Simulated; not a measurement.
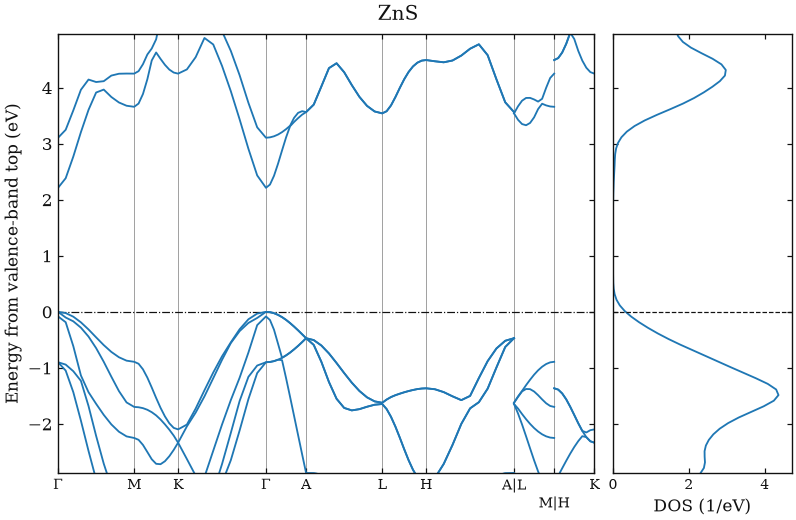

Band structure and density of states. Energies are counted from the top of the valence band. The DOS curve is built from the levels of the k mesh with Gaussians 0.55 eV wide, which also blur the band edges; ripples of that width can come from the mesh.

What lattice type does the k path imply?

Answer. A hexagonal (primitive) lattice: the path Γ–M–K–Γ–A–L–H–A|L–M|H–K runs through the special points of its Brillouin zone.

Structure: wurtzite ZnS, space group P6_3mc, 4 atoms in the cell, relaxed with r2SCAN; a = 3.805 Å, c = 6.244 Å (hexagonal axes).

Computed with an electronic-structure code: PBE, built-in PAW set, no spin polarisation, no spin-orbit coupling, 12×12×4 k mesh, 420 eV cutoff, Fermi-Dirac smearing of 0.02 eV.

What does the band structure say about the gap?

Answer. A semiconductor. The gap along this path is 2.21 eV and direct: both edges lie at Γ.

How many bands meet at the valence-band top?

Answer. Two bands meet at the valence-band top at Γ: it is doubly degenerate (spin aside). The next level lies only 0.08 eV lower.

What are the direct gaps at H, A and L?

Answer. The direct gaps are 5.86 eV at H, 4.03 eV at A and 5.16 eV at L.

Where is the tallest peak of the filled states in the window?

Answer. Within the window shown, the tallest peak of the filled states lies 1.5 eV under the valence-band top, at about 4.4 states per eV and cell.

LDA, GGA and most meta-GGA functionals understate gaps. The usual form of ZnS is zincblende, though both occur.

Timing: the PBE band structure behind this (4 atoms in its input) took 9.1 s of wall time on 2 threads of AMD EPYC 7R13 (Zen 3). The command was `dft run input.yaml --threads 2 --pin off --max-ram 29491MiB --backend cpu --events-out ev --progress --plain --runs-dir out`. The host was shared, and the program was a development build.
